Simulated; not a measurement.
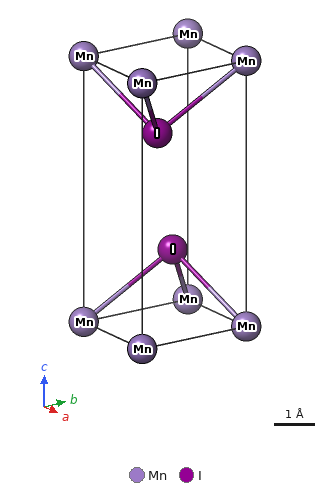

The input geometry (ball-and-stick view of the cell of the calculation, seen slightly off an axis).

# Single-point calculation of MnI2

MnI2 (P-3m1, 3 atoms in the cell), computed with DFT, LDA, plane waves, PAW, Ueff = 5 eV on Mn d, no spin polarisation.

The structure derives from an entry of the Crystallography Open Database. Figures and captions count atoms from 1; the log counts them from 0 in places.

## Log
```
Mn: projections on atomic orbitals take those of the free atom [Ne] 3s2 3p6 3d5 4s2, of charge +0.00 (hamiltonian.pseudopotentials.projection_atoms); the dataset's partial waves leave at most 9.0e-7 of an orbital's norm unspanned inside its sphere
I: projections on atomic orbitals take those of the free atom [Kr] 4d10 5s2 5p5, of charge +0.00 (hamiltonian.pseudopotentials.projection_atoms); the dataset's partial waves leave at most 9.4e-6 of an orbital's norm unspanned inside its sphere
Engine: dft, x86_64-unknown-linux-gnu
Pseudopotentials: kind: paw
Pseudopotential: Mn, paw, valence charge 15, recommended cutoff 420 eV (normal), Mn.paw
Pseudopotential: I, paw, valence charge 17, recommended cutoff 420 eV (normal), I.paw
Functional definition: SPW92
  exchange = slater_x
  correlation = pw_c
Crystal: 3 atoms, lattice volume = 102.212 Å³
Basis set: ecut = 420 eV, 1973 PW (Γ)
Bands: 30, of which v1, the nominal top of the filled ones, is band 25 counted from 1 (24 counted from 0)
Symmetry: 12 space group operations
Space group: P-3m1 (ITA 164), of the structure as read, at distance tolerance 4.7e-5 Å
k-points: 50 of 405
Non-local potential: Mn, projectors of the file, l = 0: 3, l = 1: 2, l = 2: 3, l = 3: 1
Non-local potential: I, projectors of the file, l = 0: 2, l = 1: 2, l = 2: 2, l = 3: 2
PAW form: soft (Blöchl's): semilocal exchange-correlation on the pseudo side does not see the compensation charge
PAW frozen core: Mn, regenerated for the run's functional, and the local potential with it (the file was generated under x = pbe(κ = 0.804, μ = 0.2195149727645171), c = pbe(β = 0.06672455060314922))
PAW frozen core: I, regenerated for the run's functional, and the local potential with it (the file was generated under x = pbe(κ = 0.804, μ = 0.2195149727645171), c = pbe(β = 0.06672455060314922))
PAW one-centre angular grid: Mn, 590 points (default); XC on 64 Gauss nodes
PAW one-centre angular grid: I, 590 points (default); XC on 64 Gauss nodes
Initial density: superposition of atomic densities (chi_scale 0.1, normalization cell, long waves of neutral atoms under a Hubbard term (reshape's long-wave potential 0.20 eV rms, cloud 2.78 Å wide))
Initial wavefunctions: pseudopotential atomic-orbital guess
Functional: x = slater, c = lda
SCF iter   1: F=—  HF=-18573.203877 eV  |F-HF|=—  |Δ(HF+E_count)|=         —  Δρ=4.22e-1  dr2=2.68e2  ethr=3.10e-3  ⟨swp⟩=6.9  Hψ=6311  notcnv=0
preconditioner: auto → LDOS  [metal: Δε(μ)=0.089 eV  Ē_g=8.647 eV  σ=0.050 eV  W_gap=0.39  n_scr=22 (ndim 8)  ℏωp=16.8 eV  f_vac=0.080  D(μ)=1.99/eV (n_scr^D=10)  β→1.0]
SCF iter   2: F=—  HF=-18963.113765 eV  |F-HF|=—  |Δ(HF+E_count)|=    3.90e2  Δρ=1.23e0  dr2=1.75e3  ethr=3.10e-3  ⟨swp⟩=12.3  Hψ=9845  notcnv=0  defer=44  recentre
SCF iter   3: F=—  HF=-18566.721470 eV  |F-HF|=—  |Δ(HF+E_count)|=    3.96e2  Δρ=4.01e-1  dr2=1.90e2  ethr=3.10e-3  ⟨swp⟩=11.0  Hψ=10310  notcnv=0  defer=22
SCF iter   4: F=—  HF=-18545.892766 eV  |F-HF|=—  |Δ(HF+E_count)|=    2.08e1  Δρ=5.95e-2  dr2=1.56e0  ethr=3.10e-3  ⟨swp⟩=7.2  Hψ=6156  notcnv=0  defer=3
SCF iter   5: F=—  HF=-18548.357235 eV  |F-HF|=—  |Δ(HF+E_count)|=    2.46e0  Δρ=1.03e-1  dr2=1.37e1  ethr=3.10e-3  ⟨swp⟩=4.3  Hψ=3855  notcnv=0  defer=2  recentre
SCF iter   6: F=—  HF=-18547.486003 eV  |F-HF|=—  |Δ(HF+E_count)|=   8.71e-1  Δρ=8.77e-3  dr2=7.79e-2  ethr=3.10e-3  ⟨swp⟩=4.3  Hψ=3115  notcnv=0  defer=50
SCF iter   7: F=—  HF=-18547.580679 eV  |F-HF|=—  |Δ(HF+E_count)|=   9.47e-2  Δρ=3.20e-2  dr2=1.38e0  ethr=1.59e-4  ⟨swp⟩=3.4  Hψ=3211  notcnv=0  defer=50
SCF iter   8: F=—  HF=-18547.651339 eV  |F-HF|=—  |Δ(HF+E_count)|=   7.07e-2  Δρ=3.69e-2  dr2=1.65e0  ethr=1.59e-4  ⟨swp⟩=4.8  Hψ=3849  notcnv=0  defer=51
SCF iter   9: F=—  HF=-18547.863562 eV  |F-HF|=—  |Δ(HF+E_count)|=   2.12e-1  Δρ=4.92e-2  dr2=2.72e0  ethr=1.59e-4  ⟨swp⟩=2.8  Hψ=2003  notcnv=0  defer=50
SCF iter  10: F=—  HF=-18547.592505 eV  |F-HF|=—  |Δ(HF+E_count)|=   2.71e-1  Δρ=2.87e-2  dr2=7.84e-1  ethr=1.59e-4  ⟨swp⟩=4.0  Hψ=3295  notcnv=0  defer=50
SCF iter  11: F=—  HF=-18547.685111 eV  |F-HF|=—  |Δ(HF+E_count)|=   9.26e-2  Δρ=3.71e-2  dr2=1.50e0  ethr=1.59e-4  ⟨swp⟩=2.5  Hψ=2079  notcnv=0  defer=50
SCF iter  12: F=—  HF=-18547.755165 eV  |F-HF|=—  |Δ(HF+E_count)|=   7.01e-2  Δρ=4.13e-2  dr2=2.03e0  ethr=1.59e-4  ⟨swp⟩=2.7  Hψ=2027  notcnv=0  defer=50
SCF iter  13: F=—  HF=-18547.767765 eV  |F-HF|=—  |Δ(HF+E_count)|=   1.26e-2  Δρ=4.27e-2  dr2=2.13e0  ethr=1.59e-4  ⟨swp⟩=2.0  Hψ=1551  notcnv=0  defer=50
SCF iter  14: F=—  HF=-18547.745435 eV  |F-HF|=—  |Δ(HF+E_count)|=   2.23e-2  Δρ=3.73e-2  dr2=1.75e0  ethr=1.59e-4  ⟨swp⟩=2.9  Hψ=1917  notcnv=0  defer=50
SCF iter  15: F=—  HF=-18547.872320 eV  |F-HF|=—  |Δ(HF+E_count)|=   1.27e-1  Δρ=4.56e-2  dr2=2.71e0  ethr=1.59e-4  ⟨swp⟩=3.0  Hψ=2249  notcnv=0  defer=50
SCF iter  16: F=—  HF=-18547.682084 eV  |F-HF|=—  |Δ(HF+E_count)|=   1.90e-1  Δρ=3.31e-2  dr2=1.41e0  ethr=1.59e-4  ⟨swp⟩=3.4  Hψ=2332  notcnv=0  defer=50
SCF iter  17: F=—  HF=-18547.609830 eV  |F-HF|=—  |Δ(HF+E_count)|=   7.23e-2  Δρ=2.47e-2  dr2=6.02e-1  ethr=1.59e-4  ⟨swp⟩=4.1  Hψ=3667  notcnv=0  defer=50
SCF iter  18: F=—  HF=-18547.604272 eV  |F-HF|=—  |Δ(HF+E_count)|=   5.56e-3  Δρ=1.53e-2  dr2=2.76e-1  ethr=1.59e-4  ⟨swp⟩=3.2  Hψ=2309  notcnv=0  defer=50
SCF iter  19: F=—  HF=-18547.623937 eV  |F-HF|=—  |Δ(HF+E_count)|=   1.97e-2  Δρ=2.07e-2  dr2=5.32e-1  ethr=1.59e-4  ⟨swp⟩=2.3  Hψ=1881  notcnv=0  defer=50
SCF iter  20: F=—  HF=-18547.666614 eV  |F-HF|=—  |Δ(HF+E_count)|=   4.27e-2  Δρ=2.38e-2  dr2=7.08e-1  ethr=1.59e-4  ⟨swp⟩=2.0  Hψ=1570  notcnv=0  defer=50
SCF iter  21: F=—  HF=-18547.665402 eV  |F-HF|=—  |Δ(HF+E_count)|=   1.21e-3  Δρ=1.79e-2  dr2=3.82e-1  ethr=1.59e-4  ⟨swp⟩=3.0  Hψ=2206  notcnv=0  defer=51
SCF iter  22: F=—  HF=-18547.662603 eV  |F-HF|=—  |Δ(HF+E_count)|=   2.80e-3  Δρ=1.13e-2  dr2=1.42e-1  ethr=1.59e-4  ⟨swp⟩=2.8  Hψ=2022  notcnv=0  defer=50
SCF iter  23: F=—  HF=-18547.661438 eV  |F-HF|=—  |Δ(HF+E_count)|=   1.16e-3  Δρ=7.62e-3  dr2=5.50e-2  ethr=1.59e-4  ⟨swp⟩=2.1  Hψ=1724  notcnv=0  defer=50
SCF iter  24: F=—  HF=-18547.663708 eV  |F-HF|=—  |Δ(HF+E_count)|=   2.27e-3  Δρ=4.02e-3  dr2=6.48e-3  ethr=1.12e-4  ⟨swp⟩=2.4  Hψ=2015  notcnv=0  defer=50
SCF iter  25: F=—  HF=-18547.665426 eV  |F-HF|=—  |Δ(HF+E_count)|=   1.72e-3  Δρ=4.57e-3  dr2=2.24e-2  ethr=1.32e-5  ⟨swp⟩=2.1  Hψ=2963  notcnv=0  defer=50  recentre
SCF iter  26: F=—  HF=-18547.663329 eV  |F-HF|=—  |Δ(HF+E_count)|=   2.10e-3  Δρ=2.84e-3  dr2=4.55e-3  ethr=1.32e-5  ⟨swp⟩=2.0  Hψ=2248  notcnv=0  defer=50
SCF iter  27: F=—  HF=-18547.663315 eV  |F-HF|=—  |Δ(HF+E_count)|=   1.49e-5  Δρ=2.05e-3  dr2=1.90e-3  ethr=9.29e-6  ⟨swp⟩=1.0  Hψ=1567  notcnv=0  defer=50
SCF iter  28: F=—  HF=-18547.663436 eV  |F-HF|=—  |Δ(HF+E_count)|=   1.22e-4  Δρ=1.80e-3  dr2=1.79e-3  ethr=3.88e-6  ⟨swp⟩=1.8  Hψ=1509  notcnv=0  defer=50
SCF iter  29: F=—  HF=-18547.663407 eV  |F-HF|=—  |Δ(HF+E_count)|=   2.91e-5  Δρ=1.45e-3  dr2=5.88e-4  ethr=3.66e-6  ⟨swp⟩=1.0  Hψ=1470  notcnv=0  defer=50
SCF iter  30: F=—  HF=-18547.663707 eV  |F-HF|=—  |Δ(HF+E_count)|=   3.00e-4  Δρ=1.04e-3  dr2=4.41e-4  ethr=1.20e-6  ⟨swp⟩=2.0  Hψ=1648  notcnv=0  defer=50
SCF iter  31: F=—  HF=-18547.663847 eV  |F-HF|=—  |Δ(HF+E_count)|=   1.40e-4  Δρ=6.89e-4  dr2=2.04e-4  ethr=9.00e-7  ⟨swp⟩=2.0  Hψ=1884  notcnv=0  defer=50
SCF iter  32: F=—  HF=-18547.663919 eV  |F-HF|=—  |Δ(HF+E_count)|=   7.19e-5  Δρ=4.67e-4  dr2=9.83e-5  ethr=4.17e-7  ⟨swp⟩=2.0  Hψ=1676  notcnv=0  defer=50
SCF iter  33: F=—  HF=-18547.663947 eV  |F-HF|=—  |Δ(HF+E_count)|=   2.81e-5  Δρ=2.97e-4  dr2=4.38e-5  ethr=2.01e-7  ⟨swp⟩=2.5  Hψ=2246  notcnv=0  defer=50
SCF iter  34: F=—  HF=-18547.663947 eV  |F-HF|=—  |Δ(HF+E_count)|=   9.30e-8  Δρ=1.60e-4  dr2=1.23e-5  ethr=8.94e-8  ⟨swp⟩=2.0  Hψ=2126  notcnv=0  defer=50
SCF iter  35: F=—  HF=-18547.663949 eV  |F-HF|=—  |Δ(HF+E_count)|=   2.09e-6  Δρ=1.18e-4  dr2=2.84e-6  ethr=2.52e-8  ⟨swp⟩=1.0  Hψ=1450  notcnv=0  defer=50
SCF iter  36: F=—  HF=-18547.663951 eV  |F-HF|=—  |Δ(HF+E_count)|=   2.20e-6  Δρ=7.56e-5  dr2=1.13e-6  ethr=5.79e-9  ⟨swp⟩=2.5  Hψ=2549  notcnv=0  defer=50
SCF iter  37: F=—  HF=-18547.663951 eV  |F-HF|=—  |Δ(HF+E_count)|=   6.60e-7  Δρ=4.96e-5  dr2=5.69e-7  ethr=2.32e-9  ⟨swp⟩=1.0  Hψ=1451  notcnv=0  defer=50
SCF iter  38: F=—  HF=-18547.663952 eV  |F-HF|=—  |Δ(HF+E_count)|=   1.86e-7  Δρ=3.31e-5  dr2=3.36e-7  ethr=1.16e-9  ⟨swp⟩=1.9  Hψ=1682  notcnv=0  defer=50
SCF iter  39: F=—  HF=-18547.663952 eV  |F-HF|=—  |Δ(HF+E_count)|=   1.89e-7  Δρ=2.12e-5  dr2=1.41e-7  ethr=6.87e-10  ⟨swp⟩=3.0  Hψ=2713  notcnv=0  defer=50
SCF iter  40: F=-18547.663952 eV  HF=-18547.663952 eV  |F-HF|=1.49e-8  |Δ(HF+E_count)|=   6.44e-8  Δρ=1.75e-5  dr2=9.92e-8  ethr=2.04e-10  ⟨swp⟩=13.2  Hψ=8892  notcnv=0
SCF 1 converged in 40 iterations: F = -18547.663952 eV  dr2 = 9.92e-8
  greatest PAW one-centre occupation: 1.001 electrons in one spin orbital (limit 2), on the Mn atom at site 0 (counted from 0), in its partial waves of l = 1
```

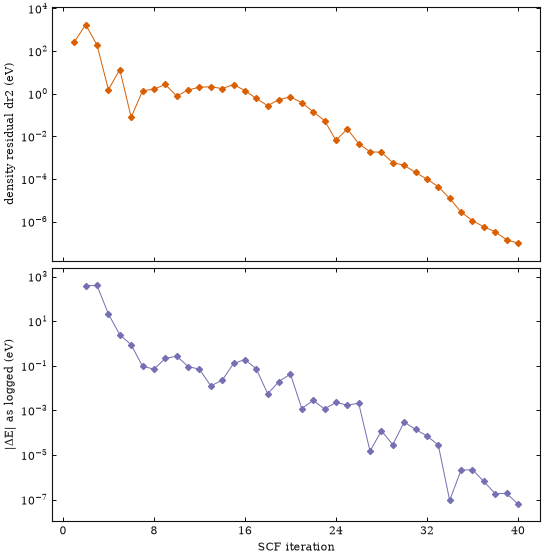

Convergence of the self-consistent field: density residual dr2 and size of the energy change against the SCF iteration. The residual falls unevenly and jumps up by a factor of two or more 4 times on the way down.

```
SCF converged after 40 iterations
Free energy (F): -18547.663952 eV
Harris-Foulkes:  -18547.663952 eV  (|F-HF|=1.49e-8)
Internal energy: -18547.615849 eV  (E = F + TS)
E sigma→0 (E₀):  -18547.639900 eV
Entropy (-TS):   -0.048103 eV (-16.034 meV/atom)
Fermi energy:    5.543172 eV
--- Per-component energies (eV) ---
  E_band       = -1121.942307
  E_kinetic    = 678.281430
  E_local      = -6856.569585  (includes V_loc(G=0)·N_el)
  E_nonlocal   = 80.752148
  E_hartree    = 3261.816101
  E_xc         = -362.229161
  E_vxc        = -395.687119  (∫ρ·V_xc dr)
  E_hubbard    = 2.517907  (on-site DFT+U / exact-exchange correction)
  E_vhub       = -9.232646  (the Hubbard potential's part of the band-sum identity)
  E_paw        = -10565.198672  (= ΣΔE_a)
  E_vpaw       = -1143.107932  (= ΣTr[D̂ρ^β])
  E_aug_tail   = 0.000086  (compensation charges beyond the density's cutoff)
  E_ewald      = -4788.932487
  E_core_change = 1.946383  (= ΣΔE_core)
  E_smearing   = -0.048103  (= −TS)
  E_closure    = 0.000000  (closes the sum)
  Σ components = -18547.663952   (vs F -18547.663952, Δ=0.00e0)
--- Forces (eV/Å), atoms counted from 1 ---
  atom   1  Mn     0.00000000     0.00000000     0.00000000
  atom   2  I     -0.00000000     0.00000000    -1.48834589
  atom   3  I      0.00000000    -0.00000000     1.48834589
  max |Σ_I F_I| component: 2.22e-16 eV/Å
--- Stress (GPa, compression-positive) ---
       -7.717971       0.000000      -0.000000
        0.000000      -7.717971      -0.000000
       -0.000000       0.000000      -9.210669
  P = ⅓ Tr σ = -8.2155 GPa (-82.155 kbar)
--- Band table (eV; the first three rows and the last of 50) ---
  k-point 0: bands = ["-72.0237", "-41.3505", "-41.0655", "-41.0655", "-38.5130", "-38.5127", "-38.5117", "-38.5117", "-38.5110", "-38.5110", "-38.5029", "-38.5029", "-38.5026", "-38.5026", "-6.8335", "-6.1665", "1.7054", "3.5057", "3.5057", "4.5831", "4.5831", "5.3133", "5.3133", "5.3280", "5.3593", "8.1748", "8.1748", "9.0239", "10.3365", "12.7337"]
  k-point 1: bands = ["-72.0237", "-41.3505", "-41.0655", "-41.0655", "-38.5130", "-38.5127", "-38.5117", "-38.5117", "-38.5111", "-38.5111", "-38.5029", "-38.5029", "-38.5026", "-38.5026", "-6.7837", "-6.2332", "1.9263", "3.5083", "3.5083", "4.6091", "4.6091", "4.7638", "5.2666", "5.2666", "5.4379", "8.2089", "8.2089", "9.4971", "10.4016", "12.6531"]
  k-point 2: bands = ["-72.0237", "-41.3505", "-41.0655", "-41.0655", "-38.5129", "-38.5128", "-38.5115", "-38.5115", "-38.5113", "-38.5113", "-38.5029", "-38.5029", "-38.5026", "-38.5026", "-6.6612", "-6.3826", "2.4663", "3.5125", "3.5125", "3.8863", "4.6605", "4.6605", "5.1826", "5.1826", "5.4470", "8.2641", "8.2641", "10.2498", "10.4963", "12.5315"]
  k-point 49: bands = ["-72.0236", "-41.3506", "-41.0662", "-41.0662", "-38.5125", "-38.5125", "-38.5119", "-38.5114", "-38.5114", "-38.5114", "-38.5024", "-38.5023", "-38.5023", "-38.5022", "-6.0091", "-6.0091", "2.3151", "2.3151", "2.3757", "3.2117", "4.0215", "4.0215", "4.5771", "4.5771", "5.4034", "8.1906", "8.1906", "10.3897", "11.4605", "11.4605"]
Occupation matrices written to [file]
--- Löwdin populations: 3 sites ---
  site symbol       q [e]
     0     Mn     14.3190
     1      I     17.2539
     2      I     17.2539
  spilling = 0.003535 (of n_electrons = 49.000000)
```

## File populations.tsv
```
# site	symbol	l	j	q
# orbitals = lowdin
# n_electrons = 49.000000
# spilling = 0.003535
# projection_atom_Mn: [Ne] 3s2 3p6 3d5 4s2
# projection_atom_I: [Kr] 4d10 5s2 5p5
0	Mn	0_3S	-	1.999879
0	Mn	0_4S	-	0.583743
0	Mn	1_3P	-	5.999664
0	Mn	2_3D	-	5.735702
1	I	0_5S	-	1.955493
1	I	1_5P	-	5.298890
1	I	2_4D	-	9.999526
2	I	0_5S	-	1.955493
2	I	1_5P	-	5.298890
2	I	2_4D	-	9.999526
```

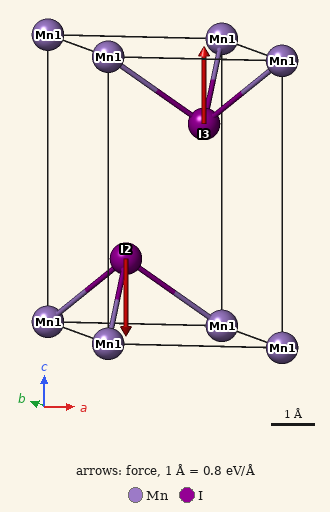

Forces on the atoms as red arrows (ball-and-stick view of the cell of the calculation, seen slightly off an axis; atoms are numbered from 1 in the order of the input). The largest act on I2, I3 (1.49 eV/Å). The geometry is not a stationary point of this energy.

This output came from the following input.

## The input
```yaml
crystal:
  lattice:
    - [4.16, 0.0, 0.0]
    - [-2.08, 3.6026656797, 0.0]
    - [0.0, 0.0, 6.82]
  atoms:
    - { symbol: Mn, position: [0.0, 0.0, 0.0] }
    - { symbol: I, position: [0.3333333333, 0.6666666667, 0.25] }
    - { symbol: I, position: [0.6666666667, 0.3333333333, 0.75] }
kpoints:
  mp_grid: { grid: [9, 9, 5] }
scf:
  occupations: { method: fermi_dirac, width: 0.05 }
  lower_state_search: "off"
hamiltonian:
  xc: lda
  pseudopotentials: { kind: paw }
  hubbard: { sites: [{ species: Mn, l: d, u_eff: 5.0 }], double_counting: fll }
output:
  forces: true
  stress: true
  eigenvalues: true
  populations: true
accuracy: medium
```

Run as:
```bash
dft run input.yaml --threads 2 --pin off --max-ram 6144MiB --backend cpu --events-out ev --progress --plain --runs-dir out
```

## Key numbers

- outcome: converged
- space group (tolerance 0.01 Å): P-3m1 (164)
- electrons treated: 49
- free energy: −18547.6640 eV
- Fermi energy: 5.543 eV
- pressure: −8.22 GPa
- largest force (length of the vector): 1.488 eV/Å
- hardware: 2 threads of Intel Xeon (Sapphire Rapids), 16 GiB of memory available, shared host
- wall time: 8.5 s (CPU time 16 s)
- peak memory: 0.58 GiB

Settings chosen away from the usual ones: accuracy = "medium", hamiltonian.hubbard = {"sites": [{"species": "Mn", "l": "d", "u_eff": 5.0}], "double_counting": "fll"}. The run has no spin polarisation, so a magnetic state may lie lower. The cell is under a tension of 8.2 GPa at this level, so it is not at its equilibrium volume.
